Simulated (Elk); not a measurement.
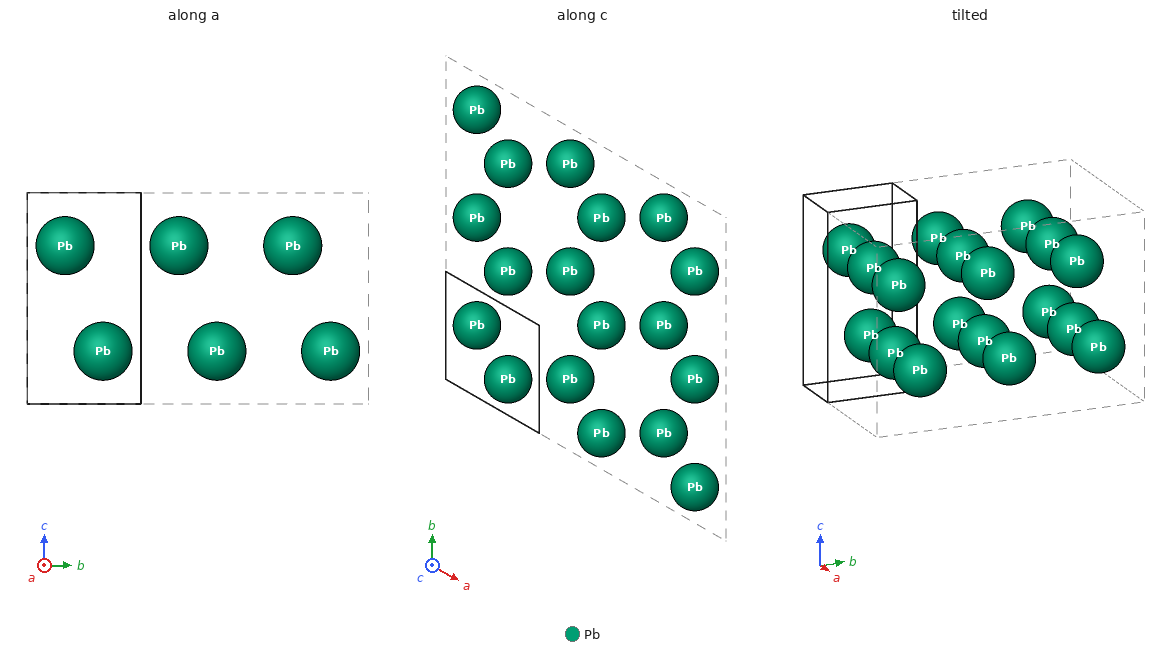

The crystal in a spheres-only representation, seen along the a axis, along the c axis and slightly off an axis. 3×3×1 cells are drawn; the solid outline is the conventional unit cell. Cell: a = 3.503 Å, b = 3.503 Å, c = 5.627 Å, α = 90.00°, β = 90.00°, γ = 120.00°.

- The element is lead.
- Space group P6_3/mmc (No. 194), lattice primitive hexagonal.
- The structure type is hexagonal close-packed (Mg type).
- The cell holds two atoms.

Provenance: a structure as deposited in the Crystallography Open Database. The cell was then strained or its atoms displaced on purpose. A calculation with Elk used it as input.

Run time: the Elk run behind this (2 atoms in its input) took 29 s on one thread of Arm Neoverse V1. The command was `OMP_NUM_THREADS=1 elk`. The host was shared with other jobs.
